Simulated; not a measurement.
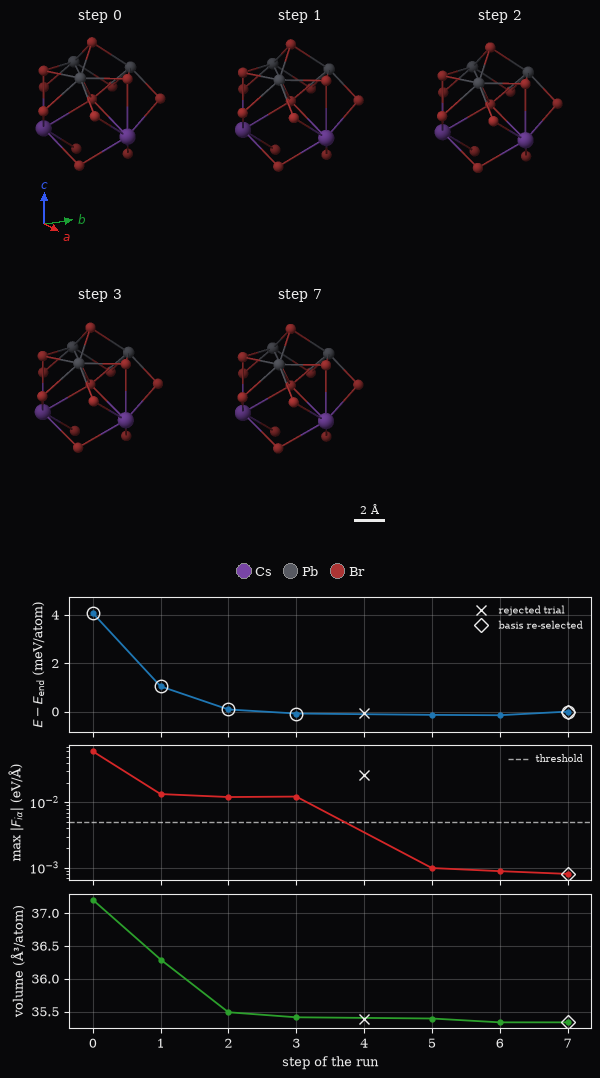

Frames of a relaxation of a crystal of CsPb2Br5 (built on the database structure type), marked on the history of the run. A ball-and-stick model of the atoms within 5.0 Å of the atom that moves most (axes of the conventional cell (2 times the calculation's cell)), seen slightly off an axis. Lengths and directions refer to the drawn axes.

Computed with DFT, r2SCAN, plane waves, PAW.

The input:
```yaml
crystal:
  lattice:
    - [-4.3037498631, 4.3037498631, 8.0343511241]
    - [4.3037498631, -4.3037498631, 8.0343511241]
    - [4.3037498631, 4.3037498631, -8.0343511241]
  atoms:
    - { symbol: Cs, position: [0.75, 0.75, 0.0] }
    - { symbol: Cs, position: [0.25, 0.25, 0.0] }
    - { symbol: Pb, position: [0.6694555277, 0.8305444723, 0.5] }
    - { symbol: Pb, position: [0.3305444723, 0.1694555277, 0.5] }
    - { symbol: Pb, position: [0.8305444723, 0.3305444723, 0.1610889447] }
    - { symbol: Pb, position: [0.1694555277, 0.6694555277, 0.8389110553] }
    - { symbol: Br, position: [0.5, 0.5, 0.0] }
    - { symbol: Br, position: [0.0, 0.0, 0.0] }
    - { symbol: Br, position: [0.7231376834, 0.5297987025, 0.5] }
    - { symbol: Br, position: [0.2768623166, 0.4702012975, 0.5] }
    - { symbol: Br, position: [0.0297987025, 0.2231376834, 0.5] }
    - { symbol: Br, position: [0.9702012975, 0.7768623166, 0.5] }
    - { symbol: Br, position: [0.5297987025, 0.0297987025, 0.8066610191] }
    - { symbol: Br, position: [0.4702012975, 0.9702012975, 0.1933389809] }
    - { symbol: Br, position: [0.2231376834, 0.7231376834, 0.1933389809] }
    - { symbol: Br, position: [0.7768623166, 0.2768623166, 0.8066610191] }
kpoints:
  mp_grid: { grid: [4, 4, 4] }
hamiltonian:
  xc: r2scan
scf:
  occupations: { method: fermi_dirac, width: 0.02 }
relax:
  f_tol: 0.005
  cell: {}
output:
  write_density: true
  write_potential: true
  elf: true
  volumetric_format: npy
```

Describe the path.

Answer. After 5 accepted moves (7 points after the start) the energy has fallen by 4.1 meV per atom. The largest force component goes from 0.06 to 0.00081 eV/Å. The pressure goes from −0.79 to 0.00 GPa. The line search rejected the trial step at point 4 of the run, counted from 0. At 1 point the geometry stayed and the basis and grid were re-selected for the new cell (energy shift of 0.2 meV per atom at most each time). The largest moves relative to the cell, 0.052 Å, are those of 8 atoms (Br9, Br10, Br11, Br12 and others). Br9 goes roughly along −c. Largest moves by element: Br 0.052 Å, Pb 0.014 Å. Cs stays in place. The volume changes by −5.0 %, with a = b 8.607 → 8.528 Å (−0.9 %), c 16.069 → 15.548 Å (−3.2 %). Some distances before and after: Cs1–Br8 4.017 → 3.887 Å, Cs1–Br10 3.844 → 3.755 Å, Pb3–Br13 3.417 → 3.385 Å, Pb3–Br7 3.197 → 3.172 Å. Among the angles between lasting bonds that change: Cs1–Br13–Cs2 104.7° → 106.8°. The space group stays I4/mcm (No. 140). Energy changes below include the shifts from bases selected anew. From step 0 to 1: volume −2.4 %, energy −3.0 meV per atom. From step 1 to 2: Br atoms move most (0.04 Å), volume −2.2 %, energy −1.0 meV per atom. From step 2 to 3: volume −0.2 %, energy −0.2 meV per atom. From step 3 to 7: volume −0.2 %, energy +0.1 meV per atom.

The r2SCAN relaxation behind this (16 atoms in its input) took 25 s (wall time) on one NVIDIA H100 GPU, with 2 threads of AMD EPYC 7R13 (Zen 3). The host was shared, so the time is rough. The program was a development build.
